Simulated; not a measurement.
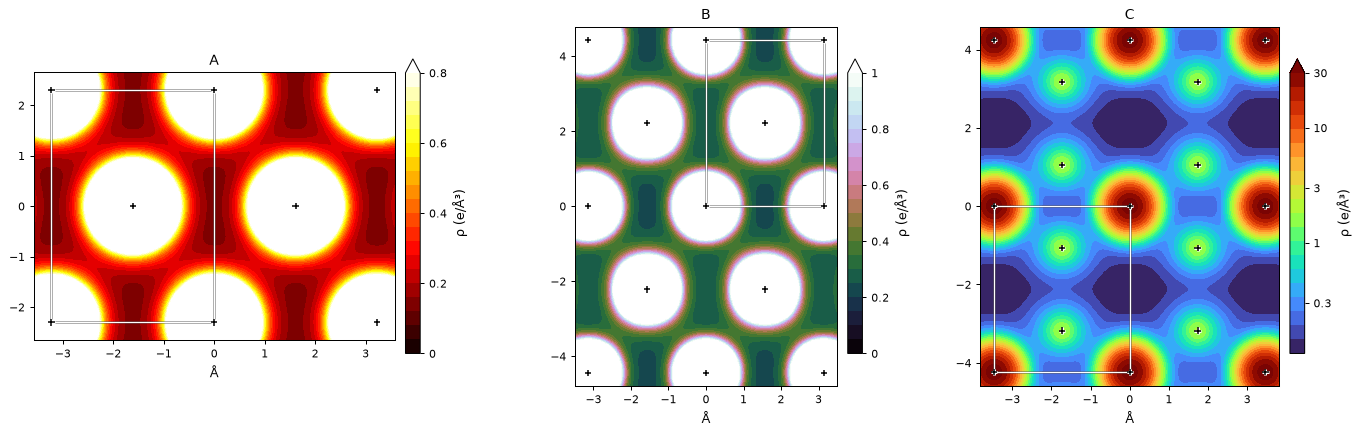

The valence charge density (pseudo) of 3 systems, each on a plane through atoms (crosses mark nuclei in the plane).

Level of theory: DFT PBEsol, scalar-relativistic, plane waves, PAW.

System 1: Ag, the (010) plane of the conventional cell. Space group Fmmm; a structure from a database of computed crystals, not necessarily the ambient phase; changed on purpose from its base cell (strain -0.0200 x Voigt [0, 0, 0, 1, 0, 0], atoms carried along); computed without spin polarisation.

System 2: HfH$_{2}$, the (100) plane of the conventional cell. Space group I4/mmm.

```xyz
6
Lattice="3.4643 0.0000 0.0000 0.0000 3.4643 0.0000 0.0000 0.0000 4.2377" Properties=species:S:1:pos:R:3 pbc="T T T"
Hf    0.0000    0.0000    0.0000
Hf    1.7321    1.7321    2.1188
H     0.0000    1.7321    1.0594
H     1.7321    0.0000    3.1783
H     1.7321    0.0000    1.0594
H     0.0000    1.7321    3.1783
```

System 3: NbRu, the (101̄) plane of the conventional cell. Space group Pm-3m; computed without spin polarisation.

```xyz
2
Lattice="3.1392 0.0000 0.0000 0.0000 3.1392 0.0000 0.0000 0.0000 3.1392" Properties=species:S:1:pos:R:3 pbc="T T T"
Nb    0.0000    0.0000    0.0000
Ru    1.5696    1.5696    1.5696
```

> Which map belongs to which system?

Panel A is system 1, Ag: the plane holds Ag. Panel B is system 3, NbRu: the plane holds Nb and Ru. Nb–Ru (2.72 Å): ρ is about 0.36 e/Å³ halfway. Panel C is system 2, HfH$_{2}$: the plane holds Hf and H. Hf–H (2.03 Å): the density is about 0.66 e/Å³ at the midpoint.

Wall-clock times: PBEsol single point, 39 s; PBEsol cell relaxation (2 runs, 2 to 3 atoms), 51 to 67 s each. They ran on one thread of various Arm Neoverse and Intel Xeon processors. Launch command: `dft run input.yaml --threads 1 --pin off --max-ram 2560MiB --backend cpu --events-out ev --progress --plain --runs-dir out`. The times give a sense of scale, and aren't a controlled comparison. The hosts were shared, and the program was a development build.
